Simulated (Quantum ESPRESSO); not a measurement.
**Electronic-structure run of CdGeAs2 (part 2 of 2)**

The same run, continued: CdGeAs2 (I-42d, 8 atoms in the cell); Kohn-Sham DFT of a periodic cell, PBEsol, GBRV 1.5 PBEsol, no spin polarisation (Quantum ESPRESSO 7.5); cutoff 612.26 eV, 6×6×6 k-mesh, fermi-dirac of 0.05 eV. The structure derives from a Materials Project entry.

Geometry of the input (Å; fractional positions):
```
-2.9889  2.9889  5.6643
2.9889  -2.9889  5.6643
2.9889  2.9889  -5.6643
Cd 0.5000  0.5000  0.0000
Cd 0.2500  0.7500  0.5000
As 0.0962  0.1250  0.4712
As 0.3750  0.9038  0.0288
As 0.6538  0.6250  0.5288
As 0.8750  0.3462  0.9712
Ge 0.7500  0.2500  0.5000
Ge 0.0000  0.0000  0.0000
```

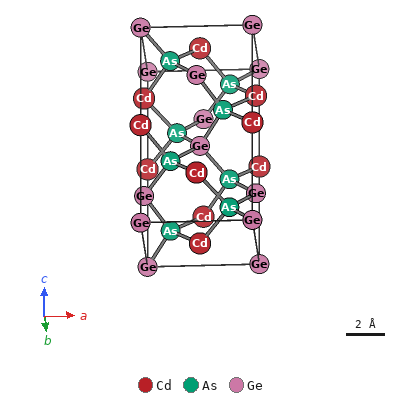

**Figure 1.** The structure as given in the input (ball-and-stick view of the cell 2 times as large as that of the calculation, set on its symmetry axes, seen at an oblique angle). An atom can appear more than once, as a periodic image.

The program's output, continued:
```
   -18.4852 -18.4850 -18.4845 -18.4811 -18.4787 -18.4786 -18.4602 -18.4588
   -18.4571 -18.4557  -6.3655  -4.6233  -4.4233  -4.3578  -2.6284  -2.0184
    -1.9589  -1.9395  -1.8373  -1.8303  -1.7878  -1.7658  -1.6315  -1.5256
    -1.4544  -0.1349   2.0942   2.4658   2.5238   3.0769   3.2468   4.1940
     4.3293   4.7080   5.8376   6.1332   7.5133   7.9250   9.0658   9.1294
     9.2306  10.1003  10.3969  10.6329  10.8724  11.3294  12.0807  12.3311

          k = 0.2361 0.2361 0.0000 (  6953 PWs)   bands (ev):

   -18.4851 -18.4849 -18.4833 -18.4810 -18.4798 -18.4793 -18.4598 -18.4590
   -18.4568 -18.4560  -6.0235  -5.1120  -4.5267  -4.4169  -2.2055  -2.1009
    -1.9561  -1.9450  -1.8518  -1.8081  -1.8047  -1.7799  -1.6988  -1.6254
    -1.2413  -0.3202   1.6523   2.4134   2.4672   3.4780   3.7736   4.2748
     4.7705   4.8045   5.4013   5.8994   7.7914   7.8711   8.6567   9.0923
    10.1176  10.1377  10.3144  10.8110  11.4959  11.5959  11.7342  12.0187

          k =-0.3541-0.3541 0.0000 (  6974 PWs)   bands (ev):

   -18.4850 -18.4850 -18.4817 -18.4817 -18.4800 -18.4800 -18.4593 -18.4593
   -18.4564 -18.4564  -5.5835  -5.5835  -4.5121  -4.5121  -2.0745  -2.0745
    -1.9519  -1.9519  -1.8301  -1.8301  -1.7748  -1.7748  -1.7330  -1.7330
    -0.7858  -0.7858   1.6142   1.6142   3.0135   3.0135   4.5788   4.5788
     5.2921   5.2921   5.7954   5.7954   6.9907   6.9907   8.7763   8.7763
    10.1447  10.1447  10.5803  10.5803  11.5419  11.5419  12.0210  12.0210

          k = 0.1180 0.0000 0.0623 (  6958 PWs)   bands (ev):

   -18.4853 -18.4849 -18.4848 -18.4812 -18.4786 -18.4782 -18.4602 -18.4588
   -18.4571 -18.4557  -6.4082  -4.5614  -4.3902  -4.3625  -2.6948  -1.9855
    -1.9712  -1.9273  -1.8342  -1.8238  -1.7857  -1.7569  -1.6174  -1.5561
    -1.4439  -0.1428   2.1858   2.3430   2.5964   2.9379   3.2733   4.2050
     4.3561   4.7982   5.9177   6.2633   7.3658   8.0563   8.4697   8.9355
     9.2926   9.7665  10.3258  10.5306  11.0436  11.3614  11.9805  12.5385

          k = 0.2361 0.1180 0.0623 (  6963 PWs)   bands (ev):

   -18.4853 -18.4849 -18.4839 -18.4810 -18.4797 -18.4784 -18.4600 -18.4589
   -18.4569 -18.4559  -6.1720  -4.9379  -4.4983  -4.3836  -2.3830  -2.0848
    -1.9678  -1.9277  -1.8662  -1.8144  -1.7971  -1.7703  -1.7037  -1.5630
    -1.3140  -0.0570   1.9279   2.4707   2.7283   3.1802   3.5013   3.5975
     4.5081   5.0176   5.3597   5.8452   7.8396   8.2544   8.8656   9.0625
     9.9161  10.1011  10.5102  11.0934  11.1588  11.4424  12.0342  12.2749

          k = 0.3541 0.2361 0.0623 (  6979 PWs)   bands (ev):

   -18.4851 -18.4849 -18.4827 -18.4812 -18.4802 -18.4793 -18.4596 -18.4592
   -18.4566 -18.4562  -5.7985  -5.3706  -4.5472  -4.4628  -2.1222  -2.1117
    -1.9552  -1.9396  -1.8502  -1.8312  -1.7880  -1.7638  -1.7416  -1.6887
    -1.0001  -0.3931   1.5392   1.8687   2.7939   3.4532   4.0980   4.4861
     4.8727   5.0220   5.5136   5.7510   7.3951   7.6796   8.8694   9.0302
     9.8585  10.1055  10.3764  10.9293  11.3648  11.4048  11.8441  12.0441

          k = 0.2361 0.0000 0.1246 (  6979 PWs)   bands (ev):

   -18.4855 -18.4849 -18.4841 -18.4812 -18.4796 -18.4780 -18.4601 -18.4590
   -18.4569 -18.4558  -6.1799  -4.9701  -4.4572  -4.3977  -2.4215  -2.0792
    -1.9744  -1.9195  -1.8722  -1.8099  -1.7989  -1.7765  -1.7198  -1.5855
    -1.2423   0.1266   2.1802   2.3138   2.7748   3.2067   3.3043   3.5736
     4.2194   4.8910   5.3404   5.9562   7.9465   8.2589   8.9933   9.2827
     9.4152  10.0779  10.4183  11.0142  11.1186  11.7909  11.8191  11.9701

          k = 0.3541 0.1180 0.1246 (  6965 PWs)   bands (ev):

   -18.4854 -18.4849 -18.4835 -18.4809 -18.4804 -18.4783 -18.4598 -18.4591
   -18.4567 -18.4560  -5.9480  -5.2471  -4.5368  -4.4157  -2.2185  -2.1640
    -1.9597  -1.9292  -1.8748  -1.8462  -1.7888  -1.7584  -1.7415  -1.6139
    -1.1404   0.1124   1.8589   2.1663   2.7275   3.1218   3.6992   4.0283
     4.4465   4.8762   5.2640   5.6987   7.8665   8.2285   8.8375   9.6702
     9.8889  10.2097  10.3847  10.8614  11.4166  11.6573  11.8734  12.0338

          k = 0.4721 0.2361 0.1246 (  6969 PWs)   bands (ev):

   -18.4852 -18.4850 -18.4831 -18.4816 -18.4794 -18.4791 -18.4597 -18.4593
   -18.4565 -18.4561  -5.8177  -5.3695  -4.5339  -4.4734  -2.1848  -2.1185
    -1.9523  -1.9310  -1.8472  -1.8393  -1.7871  -1.7599  -1.7362  -1.6999
    -0.9303  -0.2410   1.6063   1.8007   3.1107   3.4453   3.6840   4.2366
     4.7726   5.0498   5.6040   5.7766   7.1523   7.9869   8.8051   8.8785
     9.8505  10.0189  10.7572  10.9912  11.0071  11.7737  11.8357  12.0438

          k = 0.1180-0.1180 0.1246 (  6969 PWs)   bands (ev):

   -18.4852 -18.4852 -18.4845 -18.4814 -18.4785 -18.4784 -18.4602 -18.4590
   -18.4570 -18.4557  -6.2843  -4.8037  -4.4279  -4.3918  -2.5106  -2.0251
    -1.9585  -1.9299  -1.8284  -1.8094  -1.8003  -1.7623  -1.6571  -1.6106
    -1.3183  -0.1463   2.0155   2.5472   2.7475   3.1513   3.2893   3.8545
     4.4104   4.7335   5.9188   6.1225   7.3112   8.0486   8.6602   8.8618
     9.3708   9.8430  10.2589  10.6009  11.0401  11.3426  12.5341  12.6236

          k =-0.3541-0.0000-0.1868 (  6984 PWs)   bands (ev):

   -18.4855 -18.4850 -18.4837 -18.4807 -18.4805 -18.4779 -18.4599 -18.4592
   -18.4567 -18.4559  -6.0002  -5.2220  -4.4894  -4.4158  -2.2624  -2.1866
    -1.9610  -1.9359  -1.8868  -1.8529  -1.7877  -1.7688  -1.7391  -1.5988
    -1.1357   0.3639   2.2314   2.3128   2.5276   2.8408   3.6020   3.7480
     4.2586   4.8301   5.1202   5.7048   8.1242   8.3554   8.9864   9.7279
    10.1605  10.3535  10.6014  10.9134  11.2984  11.4094  11.7322  11.9023

          k =-0.2361 0.1180-0.1868 (  6970 PWs)   bands (ev):

   -18.4853 -18.4850 -18.4839 -18.4814 -18.4794 -18.4783 -18.4599 -18.4591
   -18.4567 -18.4559  -6.0442  -5.1427  -4.4991  -4.4223  -2.3101  -2.1033
    -1.9604  -1.9253  -1.8620  -1.8172  -1.7860  -1.7700  -1.7249  -1.6370
    -1.1374   0.0078   1.8589   2.3977   2.8410   3.0303   3.6059   3.8270
     4.3896   4.9786   5.4364   5.9404   7.5336   8.1106   8.7031   8.9993
     9.7060  10.2470  10.6473  11.0139  11.2581  11.6950  11.8464  12.0699

          k = 0.2361 0.2361 0.1246 (  6968 PWs)   bands (ev):

   -18.4850 -18.4850 -18.4833 -18.4811 -18.4797 -18.4792 -18.4598 -18.4591
   -18.4567 -18.4560  -5.9693  -5.1846  -4.5314  -4.4328  -2.2020  -2.1031
    -1.9557  -1.9344  -1.8506  -1.8165  -1.7820  -1.7813  -1.7199  -1.6526
    -1.1722  -0.2452   1.5514   2.1239   2.8471   3.3873   3.9666   4.0483
     4.7510   5.0637   5.3895   5.8409   7.5931   7.9273   8.7276   8.7485
    10.0492  10.0812  10.4440  11.2523  11.4217  11.5355  12.1069  12.1124

          k = 0.3541 0.3541 0.1246 (  6966 PWs)   bands (ev):

   -18.4850 -18.4850 -18.4817 -18.4817 -18.4800 -18.4800 -18.4593 -18.4593
   -18.4564 -18.4564  -5.5832  -5.5832  -4.5130  -4.5130  -2.0742  -2.0742
    -1.9425  -1.9425  -1.8356  -1.8356  -1.7736  -1.7736  -1.7523  -1.7523
    -0.7389  -0.7389   1.4338   1.4338   3.4346   3.4346   4.3172   4.3172
     5.3183   5.3183   5.4956   5.4956   7.5155   7.5155   8.4985   8.4985
    10.1697  10.1697  10.4882  10.4882  11.4004  11.4004  12.0007  12.0007

          k = 0.0000 0.0000 0.1246 (  6923 PWs)   bands (ev):

   -18.4853 -18.4853 -18.4848 -18.4814 -18.4781 -18.4781 -18.4603 -18.4589
   -18.4570 -18.4556  -6.4066  -4.6462  -4.3553  -4.3553  -2.6523  -1.9830
    -1.9281  -1.9281  -1.8200  -1.8174  -1.7842  -1.7460  -1.5743  -1.5743
    -1.4602  -0.3132   2.2214   2.4977   2.4977   2.9042   3.5080   4.3523
     4.3523   5.0337   5.9275   5.9275   7.5424   7.7308   8.2151   8.9694
     9.1926   9.1926   9.9120  10.4984  10.6392  10.6392  13.3547  13.3548

          k = 0.3541 0.2361 0.1868 (  6962 PWs)   bands (ev):

   -18.4851 -18.4849 -18.4828 -18.4810 -18.4804 -18.4792 -18.4596 -18.4592
   -18.4566 -18.4562  -5.7955  -5.3765  -4.5441  -4.4624  -2.1175  -2.1160
    -1.9509  -1.9341  -1.8521  -1.8379  -1.7726  -1.7653  -1.7544  -1.6920
    -1.0408  -0.2941   1.4637   1.6449   3.3421   3.3936   4.0874   4.2545
     4.8523   5.1841   5.4640   5.4730   7.6712   7.9504   8.5246   8.8511
     9.9320  10.1471  10.3135  10.9019  11.0611  11.8573  12.0345  12.1290

          k =-0.0000-0.1180 0.1868 (  6945 PWs)   bands (ev):

   -18.4855 -18.4852 -18.4844 -18.4817 -18.4783 -18.4779 -18.4602 -18.4591
   -18.4568 -18.4557  -6.2404  -4.9586  -4.4156  -4.3685  -2.4556  -2.0176
    -1.9471  -1.9153  -1.8349  -1.8062  -1.7864  -1.7594  -1.6818  -1.6089
    -1.2525  -0.2384   2.1409   2.5166   2.8318   3.1333   3.5933   3.9830
     4.2816   4.6930   5.5036   6.0622   7.8071   8.1754   8.3577   8.5538
     8.9883   9.3202   9.8379  10.5542  10.7050  11.2231  12.8495  13.0260

          k =-0.7082-0.2361-0.1246 (  6961 PWs)   bands (ev):

   -18.4856 -18.4851 -18.4838 -18.4818 -18.4792 -18.4778 -18.4600 -18.4593
   -18.4566 -18.4559  -5.9919  -5.2568  -4.5302  -4.3765  -2.3028  -2.1293
    -1.9516  -1.9218  -1.8696  -1.8249  -1.8024  -1.7629  -1.7296  -1.5983
    -1.0999   0.1362   2.1378   2.4871   2.6629   3.0521   3.6098   3.8437
     4.0584   4.9307   5.0219   6.0408   7.8877   8.1473   8.5073   9.2368
     9.6398  10.1135  10.3718  10.7464  11.1264  11.2862  11.6342  12.4781

          k =-0.5902-0.1180-0.1246 (  6964 PWs)   bands (ev):

   -18.4855 -18.4853 -18.4840 -18.4820 -18.4782 -18.4781 -18.4600 -18.4594
   -18.4566 -18.4559  -6.0479  -5.2281  -4.4360  -4.4216  -2.3262  -2.0766
    -1.9399  -1.9115  -1.8309  -1.8193  -1.7773  -1.7756  -1.6983  -1.6967
    -0.9854  -0.2604   2.0413   2.7135   2.8138   3.0805   3.6174   3.8453
     4.4512   4.7954   5.5475   5.7384   7.7779   7.9401   8.2383   8.6474
     9.2940   9.3421   9.9798  10.7457  11.1098  11.5144  12.1678  12.7572

          k =-0.0000 0.3541-0.0623 (  6963 PWs)   bands (ev):

   -18.4856 -18.4848 -18.4835 -18.4811 -18.4803 -18.4779 -18.4599 -18.4591
   -18.4567 -18.4559  -6.0056  -5.1913  -4.5725  -4.3646  -2.2817  -2.1765
    -1.9645  -1.9123  -1.8772  -1.8589  -1.8115  -1.7496  -1.7345  -1.5410
    -1.1917   0.3005   2.2340   2.5255   2.5604   3.0161   3.2088   3.5136
     4.3719   4.7746   5.3388   5.8551   7.8663   8.3919   8.6833   9.5142
    10.4695  10.5569  10.7739  11.1346  11.4345  11.5430  11.6657  11.8249

          k =-0.5902-0.2361-0.0623 (  6961 PWs)   bands (ev):

   -18.4855 -18.4851 -18.4833 -18.4821 -18.4791 -18.4781 -18.4598 -18.4594
   -18.4564 -18.4560  -5.8274  -5.4218  -4.5511  -4.4181  -2.2301  -2.1578
    -1.9436  -1.9195  -1.8696  -1.8275  -1.8009  -1.7607  -1.7340  -1.6630
    -0.8828  -0.0627   1.9582   2.1473   2.7841   3.2888   3.7487   3.8921
     4.4588   4.9212   5.1633   5.8318   7.7594   8.0609   8.5718   9.1338
     9.3883   9.8816  10.7303  11.0982  11.1840  11.5133  11.7549  12.0848

          k = 0.0000 0.2361 0.0000 (  6964 PWs)   bands (ev):

   -18.4855 -18.4848 -18.4841 -18.4809 -18.4798 -18.4780 -18.4601 -18.4589
   -18.4570 -18.4558  -6.2482  -4.8287  -4.4986  -4.3496  -2.4868  -2.0727
    -1.9795  -1.9152  -1.8749  -1.8321  -1.7936  -1.7586  -1.7068  -1.5004
    -1.3755   0.0924   2.1432   2.5782   2.6927   2.9889   3.1039   3.6788
     4.3498   4.9410   5.3633   5.8660   7.9407   8.6210   8.8828   9.1001
     9.6989   9.8747  10.6005  11.2527  11.3683  11.5742  11.8424  12.4063

          k = 0.1180 0.3541 0.0000 (  6968 PWs)   bands (ev):

   -18.4855 -18.4849 -18.4833 -18.4812 -18.4802 -18.4783 -18.4598 -18.4592
   -18.4567 -18.4560  -5.9526  -5.2259  -4.5800  -4.3934  -2.2327  -2.1584
    -1.9621  -1.9187  -1.8692  -1.8448  -1.8114  -1.7510  -1.7337  -1.5887
    -1.1304   0.0321   1.9138   2.3631   2.5314   3.3050   3.5532   3.8719
     4.4567   4.7595   5.4389   5.8287   7.8333   8.1563   8.8486   9.3965
     9.8650  10.3527  10.6562  10.9945  11.2706  11.6153  11.7838  12.1647

          k =-0.4721-0.2361 0.0000 (  6968 PWs)   bands (ev):

   -18.4851 -18.4851 -18.4824 -18.4824 -18.4791 -18.4791 -18.4595 -18.4595
   -18.4563 -18.4563  -5.6012  -5.6012  -4.5148  -4.5148  -2.1521  -2.1521
    -1.9417  -1.9417  -1.8473  -1.8473  -1.7747  -1.7747  -1.7314  -1.7314
    -0.5449  -0.5449   1.7576   1.7576   3.0534   3.0534   4.1436   4.1436
     5.1415   5.1415   5.3908   5.3908   7.5447   7.5447   9.2248   9.2248
     9.5903   9.5903  10.8566  10.8566  11.3684  11.3684  11.5437  11.5437

          k =-0.0000-0.0000 0.2491 (  6939 PWs)   bands (ev):

   -18.4856 -18.4856 -18.4841 -18.4822 -18.4777 -18.4777 -18.4602 -18.4594
   -18.4566 -18.4558  -6.1468  -5.2028  -4.3596  -4.3596  -2.3526  -2.0316
    -1.9007  -1.9007  -1.8491  -1.7975  -1.7865  -1.7477  -1.6422  -1.6422
    -1.1834  -0.5266   2.2988   2.7883   2.7883   3.1169   3.9237   4.1709
     4.5468   4.5468   5.4567   5.4567   7.9152   7.9265   8.4027   8.4027
     8.4720   8.9794   9.1712   9.8748  11.2409  11.2409  13.4449  13.4449

          k =-0.7082-0.1180-0.0623 (  6941 PWs)   bands (ev):

   -18.4857 -18.4855 -18.4836 -18.4826 -18.4780 -18.4776 -18.4600 -18.4596
   -18.4563 -18.4559  -5.9189  -5.4642  -4.4402  -4.3619  -2.2524  -2.1087
    -1.9129  -1.8916  -1.8469  -1.8090  -1.8018  -1.7688  -1.7208  -1.6413
    -0.9514  -0.4149   2.3031   2.7543   2.8559   3.1004   3.7927   4.0538
     4.3047   4.8308   5.1625   5.5907   7.7085   7.9590   8.2568   8.4997
     8.9755   9.2909   9.5373   9.9080  11.5663  11.6647  12.0059  12.8241

          k =-0.0000 0.4721-0.0000 (  6948 PWs)   bands (ev):

   -18.4857 -18.4851 -18.4832 -18.4824 -18.4790 -18.4777 -18.4599 -18.4595
   -18.4564 -18.4560  -5.8147  -5.4746  -4.5784  -4.3590  -2.2162  -2.1993
    -1.9398  -1.8979  -1.8912  -1.8211  -1.8178  -1.7564  -1.7341  -1.5736
    -1.0266   0.1022   2.2926   2.3021   2.7281   3.3356   3.3389   3.8011
     4.2735   4.6421   5.3153   5.8436   7.7241   8.3054   8.4144   8.9456
     9.8243   9.9073  10.5241  10.6540  11.2183  11.3967  11.7213  12.0919

          k =-0.5902-0.1180-0.0000 (  6956 PWs)   bands (ev):

   -18.4855 -18.4855 -18.4830 -18.4830 -18.4780 -18.4780 -18.4598 -18.4598
   -18.4561 -18.4561  -5.6793  -5.6793  -4.4360  -4.4360  -2.1832  -2.1832
    -1.9080  -1.9080  -1.8283  -1.8283  -1.7949  -1.7949  -1.7142  -1.7142
    -0.5642  -0.5642   2.2863   2.2863   3.0639   3.0639   3.8989   3.8989
     4.7247   4.7247   5.2737   5.2737   7.9024   7.9024   8.5029   8.5029
     9.1083   9.1083  10.1938  10.1938  11.7045  11.7045  11.9170  11.9170

          k =-0.7082-0.7082-0.3737 (  6966 PWs)   bands (ev):

   -18.4858 -18.4858 -18.4831 -18.4831 -18.4776 -18.4776 -18.4599 -18.4599
   -18.4561 -18.4561  -5.7330  -5.7330  -4.3617  -4.3617  -2.1556  -2.1556
    -1.8799  -1.8799  -1.8321  -1.8321  -1.7631  -1.7631  -1.6825  -1.6825
    -0.8245  -0.8245   2.7072   2.7072   2.9806   2.9806   4.0853   4.0853
     4.5193   4.5193   5.3830   5.3830   7.7257   7.7257   7.9371   7.9371
     8.9925   8.9925   9.3722   9.3722  12.2224  12.2224  12.4678  12.4678

     the Fermi energy is     6.4297 ev

!    total energy              =    -815.31118282 Ry
     estimated scf accuracy    <          2.2E-10 Ry
     smearing contrib. (-TS)   =      -0.00008100 Ry
     internal energy E=F+TS    =    -815.31110182 Ry

     The total energy is F=E-TS. E is the sum of the following terms:
     one-electron contribution =    -387.10560492 Ry
     hartree contribution      =     247.93239077 Ry
     xc contribution           =    -318.37612452 Ry
     ewald contribution        =    -357.76176315 Ry

     convergence has been achieved in  10 iterations

     negative rho (up, down):  4.285E-02 0.000E+00

     Forces acting on atoms (cartesian axes, Ry/au):

     atom    1 type  1   force =    -0.00000000    0.00000000    0.00000000
     atom    2 type  1   force =     0.00000000    0.00000000    0.00000000
     atom    3 type  2   force =     0.00000000    0.00674618   -0.00000000
     atom    4 type  2   force =    -0.00674618    0.00000000    0.00000000
     atom    5 type  2   force =     0.00000000   -0.00674618   -0.00000000
     atom    6 type  2   force =     0.00674618    0.00000000    0.00000000
     atom    7 type  3   force =     0.00000000    0.00000000    0.00000000
     atom    8 type  3   force =    -0.00000000   -0.00000000   -0.00000000

     Total force =     0.013492     Total SCF correction =     0.000008

     Computing stress (Cartesian axis) and pressure

     negative rho (up, down):  4.285E-02 0.000E+00
          total   stress  (Ry/bohr**3)                   (kbar)     P=       -4.95
  -0.00003493   0.00000000  -0.00000000           -5.14        0.00       -0.00
   0.00000000  -0.00003493  -0.00000000            0.00       -5.14       -0.00
  -0.00000000  -0.00000000  -0.00003118           -0.00       -0.00       -4.59

=------------------------------------------------------------------------------=
   JOB DONE.
=------------------------------------------------------------------------------=
```

Summary:

- outcome: converged
- space group (tolerance 0.01 Å): I-42d (122)
- electrons treated: 72
- free energy: −11092.8738 eV
- Fermi energy: 6.430 eV
- gap on the k-point mesh: 0.19 eV
- pressure: −0.50 GPa
- largest force (length of the vector): 0.173 eV/Å
- hardware: 2 threads of Arm Neoverse V2, 24 GiB of memory available, shared host
- wall time: 11 min (CPU time 22 min)
- peak memory: 0.92 GiB

Remarks:

Notes on the run: negative rho.
